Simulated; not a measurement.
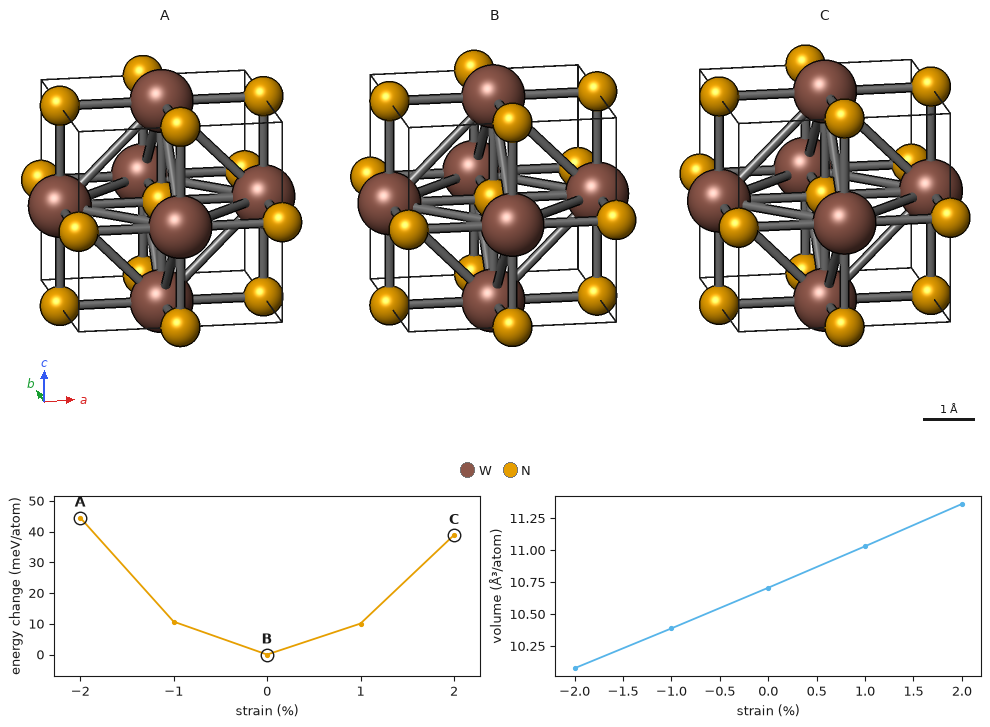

Members of a series of calculations on solid W3N4 (set up in Pm-3m), marked on the first curve. A ball-and-stick model of the cell of the calculation, seen slightly off an axis.

Computed with an electronic-structure code, DFT PBE, scalar-relativistic, plane waves, PAW. Set-up: plane-wave cutoff 420 eV; k-point mesh 8 × 8 × 8; occupations gaussian; smearing width 0.1 eV; no spin polarisation.

### Which kind of strain is it, and how does the structure respond?

Equal strain along all axes, cell held, atoms relaxed. A (strain −2.0 %): energy change 44.5 meV/atom, volume 10.08 Å³ per atom. B (strain 0.0 %): energy change 0.0 meV/atom, volume 10.71 Å³ per atom. C (strain 2.0 %): energy change 38.9 meV/atom, volume 11.36 Å³ per atom. The rest compares A with C. Cell: a = b = c 4.132 → 4.300 Å (+4.1 %). Volume +12.8 %. Some distances before and after: W–W 2.922 → 3.041 Å, N–W 2.066 → 2.150 Å.

Time and hardware: 5 of the runs behind this (PBE single point; inputs of 7 atoms) took 2.7 to 5.6 s of wall time each (median 3.1 s), on 2 threads of Intel Xeon Platinum 8259CL (Skylake/Cascade Lake). The hosts were shared with other jobs. The program was a development build.
